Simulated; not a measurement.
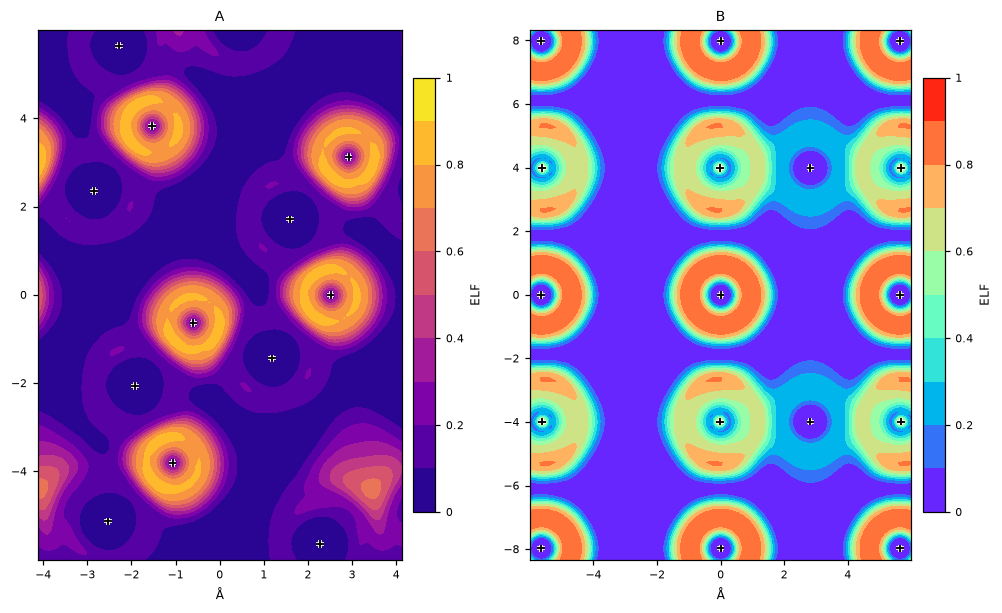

The electron localisation function of 2 systems, each on a plane through atoms (crosses mark nuclei in the plane).

Computed with an electronic-structure code, DFT LDA, scalar-relativistic, plane waves, PAW.

System 1: Zn18O17 (cell with a defect), the (11̄0) plane of the calculation cell. 

```yaml
crystal:
  lattice:
    - [4.78072, 2.76015, 5.15226]
    - [-4.78072, 2.76015, 5.15226]
    - [0.00000, -5.52030, 5.15226]
  atoms:
    - { symbol: Zn, position: [0.40553, 0.40496, 0.73797] }
    - { symbol: Zn, position: [0.39072, 0.72016, 0.38749] }
    - { symbol: Zn, position: [0.72066, 0.05442, 0.72315] }
    - { symbol: Zn, position: [0.39068, 0.05448, 0.05322] }
    - { symbol: Zn, position: [0.72072, 0.39012, 0.38745] }
    - { symbol: Zn, position: [0.05501, 0.72027, 0.72318] }
    - { symbol: Zn, position: [0.72316, 0.72258, 0.05556] }
    - { symbol: Zn, position: [0.05658, 0.05613, 0.38915] }
    - { symbol: Zn, position: [0.05502, 0.39022, 0.05323] }
    - { symbol: Zn, position: [0.11420, 0.44494, 0.44678] }
    - { symbol: Zn, position: [0.11332, 0.77736, 0.11039] }
    - { symbol: Zn, position: [0.44537, 0.11373, 0.44666] }
    - { symbol: Zn, position: [0.11426, 0.11375, 0.77792] }
    - { symbol: Zn, position: [0.45088, 0.45047, 0.08257] }
    - { symbol: Zn, position: [0.77777, 0.77732, 0.44580] }
    - { symbol: Zn, position: [0.45086, 0.74952, 0.78350] }
    - { symbol: Zn, position: [0.77787, 0.11281, 0.11030] }
    - { symbol: Zn, position: [0.75019, 0.45034, 0.78337] }
    - { symbol: O, position: [0.51416, 0.84636, 0.51963] }
    - { symbol: O, position: [0.84684, 0.18655, 0.84667] }
    - { symbol: O, position: [0.51423, 0.18663, 0.17931] }
    - { symbol: O, position: [0.84682, 0.51371, 0.51956] }
    - { symbol: O, position: [0.18707, 0.84638, 0.84676] }
    - { symbol: O, position: [0.84906, 0.84856, 0.18157] }
    - { symbol: O, position: [0.18233, 0.18190, 0.51487] }
    - { symbol: O, position: [0.18711, 0.51372, 0.17939] }
    - { symbol: O, position: [0.24355, 0.56783, 0.57603] }
    - { symbol: O, position: [0.23869, 0.90407, 0.23712] }
    - { symbol: O, position: [0.56832, 0.24299, 0.57598] }
    - { symbol: O, position: [0.24356, 0.24304, 0.90084] }
    - { symbol: O, position: [0.56820, 0.56766, 0.23049] }
    - { symbol: O, position: [0.90455, 0.90403, 0.57114] }
    - { symbol: O, position: [0.56816, 0.89751, 0.90072] }
    - { symbol: O, position: [0.90460, 0.23816, 0.23703] }
    - { symbol: O, position: [0.89805, 0.56767, 0.90066] }
```

System 2: Cs2SnI6, the (101) plane of the conventional cell. Space group Fm-3m; a cell that goes back to a database of computed crystals (as listed there, or changed since), not necessarily the ambient phase.

```yaml
crystal:
  lattice:
    - [11.28257, 0.00000, 0.00000]
    - [0.00000, 11.28257, 0.00000]
    - [0.00000, 0.00000, 11.28257]
  atoms:
    - { symbol: Cs, position: [0.25000, 0.75000, 0.75000] }
    - { symbol: Cs, position: [0.75000, 0.25000, 0.75000] }
    - { symbol: Cs, position: [0.75000, 0.75000, 0.25000] }
    - { symbol: Cs, position: [0.25000, 0.25000, 0.25000] }
    - { symbol: Cs, position: [0.25000, 0.75000, 0.25000] }
    - { symbol: Cs, position: [0.75000, 0.25000, 0.25000] }
    - { symbol: Cs, position: [0.75000, 0.75000, 0.75000] }
    - { symbol: Cs, position: [0.25000, 0.25000, 0.75000] }
    - { symbol: Sn, position: [0.00000, 0.50000, 0.50000] }
    - { symbol: Sn, position: [0.50000, 0.00000, 0.50000] }
    - { symbol: Sn, position: [0.50000, 0.50000, 0.00000] }
    - { symbol: Sn, position: [0.00000, 0.00000, 0.00000] }
    - { symbol: I, position: [0.24758, 0.50000, 0.00000] }
    - { symbol: I, position: [0.74758, 0.00000, 0.00000] }
    - { symbol: I, position: [0.74758, 0.50000, 0.50000] }
    - { symbol: I, position: [0.24758, 0.00000, 0.50000] }
    - { symbol: I, position: [0.00000, 0.74758, 0.00000] }
    - { symbol: I, position: [0.50000, 0.24758, 0.00000] }
    - { symbol: I, position: [0.50000, 0.74758, 0.50000] }
    - { symbol: I, position: [0.00000, 0.24758, 0.50000] }
    - { symbol: I, position: [0.50000, 0.75242, 0.00000] }
    - { symbol: I, position: [0.00000, 0.25242, 0.00000] }
    - { symbol: I, position: [0.00000, 0.75242, 0.50000] }
    - { symbol: I, position: [0.50000, 0.25242, 0.50000] }
    - { symbol: I, position: [0.75242, 0.50000, 0.00000] }
    - { symbol: I, position: [0.25242, 0.00000, 0.00000] }
    - { symbol: I, position: [0.25242, 0.50000, 0.50000] }
    - { symbol: I, position: [0.75242, 0.00000, 0.50000] }
    - { symbol: I, position: [0.00000, 0.50000, 0.24758] }
    - { symbol: I, position: [0.50000, 0.00000, 0.24758] }
    - { symbol: I, position: [0.50000, 0.50000, 0.74758] }
    - { symbol: I, position: [0.00000, 0.00000, 0.74758] }
    - { symbol: I, position: [0.00000, 0.50000, 0.75242] }
    - { symbol: I, position: [0.50000, 0.00000, 0.75242] }
    - { symbol: I, position: [0.50000, 0.50000, 0.25242] }
    - { symbol: I, position: [0.00000, 0.00000, 0.25242] }
```

**Match each panel to its system.**

Panel A is system 1, Zn18O17: the plane holds Zn and O. Zn–O (1.95 Å): the ELF peaks at about 0.85 in the valence shell of O, 0.6 Å from its nucleus, and is about 0.25 at the midpoint (no shared electron pair shows on this line). Panel B is system 2, Cs2SnI6: the plane holds Cs, Sn and I. Sn–I (2.85 Å): the ELF peaks at about 0.70 in the valence shell of I, 1.2 Å from its nucleus, and is about 0.60 at the midpoint.

Wall times: LDA single point (18 atoms), 9.2 s on 4 threads of Intel Xeon 6975P-C (Granite Rapids); LDA relaxation (35 atoms), 3.1 min on 4 threads of AMD EPYC (Zen 3). Launch command: `dft run input.yaml --threads 4 --pin off --max-ram 8192MiB --backend cpu --events-out ev --progress --plain --runs-dir out`. The times give a sense of scale, and aren't a controlled comparison. The hosts were shared, and the program was a development build.
